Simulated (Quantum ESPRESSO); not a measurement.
**Run report: Ta2O5, band-structure run (part 3 of 3)**

Ta2O5 (Pmmm, 7 atoms in the cell); Kohn-Sham DFT of a periodic cell, PBE, GBRV 1.5 PBE, no spin polarisation (Quantum ESPRESSO 7.5); cutoff 761.92 eV, 7×7×5 k-mesh, fermi-dirac of 0.05 eV. The structure derives from an entry of the Crystallography Open Database.

Geometry of the input (Å; fractional positions):
```
3.6770  0.0000  0.0000
0.0000  3.8970  0.0000
0.0000  0.0000  6.2170
Ta 0.0000  0.0000  0.0000
Ta 0.5000  0.0000  0.5000
O  0.0000  0.5000  0.0000
O  0.5000  0.0000  0.0000
O  0.5000  0.5000  0.5000
O  0.0000  0.0000  0.6810
O  0.0000  0.0000  0.3190
```

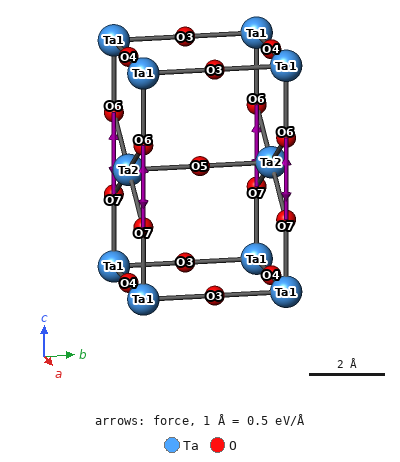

*Forces on the atoms as pink arrows (ball-and-stick view of the cell of the calculation, seen slightly off an axis; atoms are numbered from 1 in the order of the input).*

The largest act on O6, O7 (0.88 eV/Å). The geometry is not a stationary point of this energy.

## Results in brief

- outcome: converged
- space group (tolerance 0.01 Å): Pmmm (47)
- electrons treated: 56
- free energy: −6065.6324 eV
- Fermi energy of the self-consistent step: 9.369 eV
- gap on the k-point mesh: 0.36 eV
- gap on the band path: 0.22 eV
- pressure: 9.40 GPa
- largest force (length of the vector): 0.882 eV/Å
- wall time: 2.8 min (CPU time 5.6 min)
- peak memory: 0.86 GiB

## Notes

Notes on the run: negative rho. Spin–orbit coupling is left out, which matters for Ta.

Hardware: 2 MPI ranks of Arm Neoverse V2. The host was shared with other jobs.
